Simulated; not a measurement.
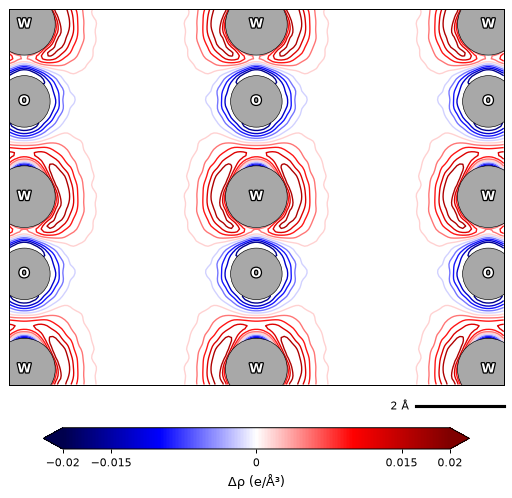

WO3. Difference of the valence pseudo-densities of two functionals at the same geometry, on the (100) plane of the calculation cell: one of PBE and r2SCAN less the other.

Both computed with an electronic-structure code (plane waves, PAW), on the same k-point mesh. Grey discs cover the atomic cores.

```
W O
1.0
     5.28850    0.00000    0.00000
     0.00000    5.28850    0.00000
     0.00000    0.00000    7.86260
W O
4 12
Direct
  0.50000 0.00000 0.28185
  0.00000 0.50000 0.21815
  0.00000 0.50000 0.71815
  0.50000 0.00000 0.78185
  0.21166 0.78834 0.25000
  0.71166 0.71166 0.25000
  0.78834 0.21166 0.25000
  0.28834 0.28834 0.25000
  0.28834 0.71166 0.75000
  0.78834 0.78834 0.75000
  0.71166 0.28834 0.75000
  0.21166 0.21166 0.75000
  0.50000 0.00000 0.00559
  0.00000 0.50000 0.49441
  0.00000 0.50000 0.99441
  0.50000 0.00000 0.50559
```

Q: Which was subtracted from which, and what does the map show?

A: It is PBE less r2SCAN. Against r2SCAN, PBE gives more density around W (+0.008 e/Å³ on average at 1.1 Å from the nucleus) and less density around O (−0.012 e/Å³ on average at 0.7 Å from the nucleus).

Of two timed runs behind this (inputs of 16 atoms), the shorter needed 15 s of wall time and the longer 32 s, on 4 threads of Intel Xeon Platinum 8259CL (Skylake/Cascade Lake). The hosts were shared, so the times are rough. The program was a development build.
